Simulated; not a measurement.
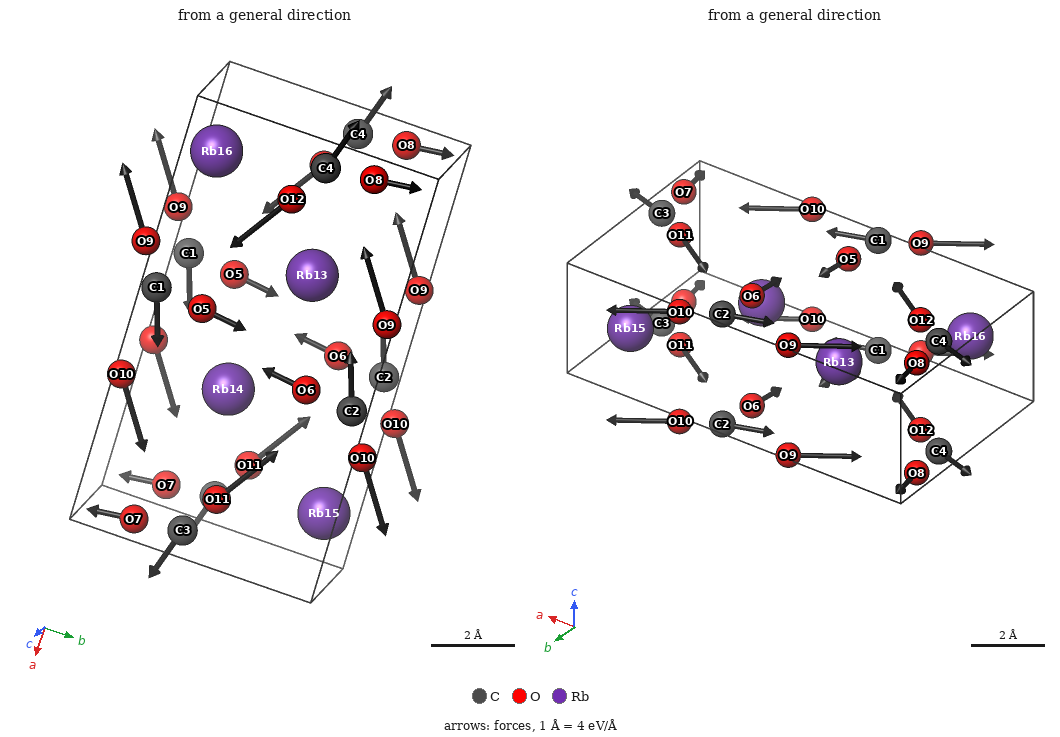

A spheres-only picture of a crystal structure, seen from two general directions. The edges of the simulation cell are marked. The arrows are the computed forces on the atoms.

System: RbCO₂. All computed values are from DFT, PAW plane waves, PBE. Settings: plane-wave cutoff 420 eV, a 2×3×5 k-point grid, Fermi-Dirac smearing of 0.1 eV, collinear spins.

Is the structure at rest?

Answer. No. The atoms still feel forces of up to about 6.8 eV/Å, far above a usual threshold of 0.01 to 0.03 eV/Å.

Identify the atom with the maximum force.

Answer. O9, O10, O11 and O12, about 6.8 eV/Å.

The picture shows a structure as deposited in the Crystallography Open Database, scaled to 98.6 % of the listed volume; the geometry isn't optimised. A calculation with the program used it as input.

Run time: the run behind this (16 atoms in its input) took 2.1 min (wall time) on 2 threads (processor not recorded). The program was a development build.
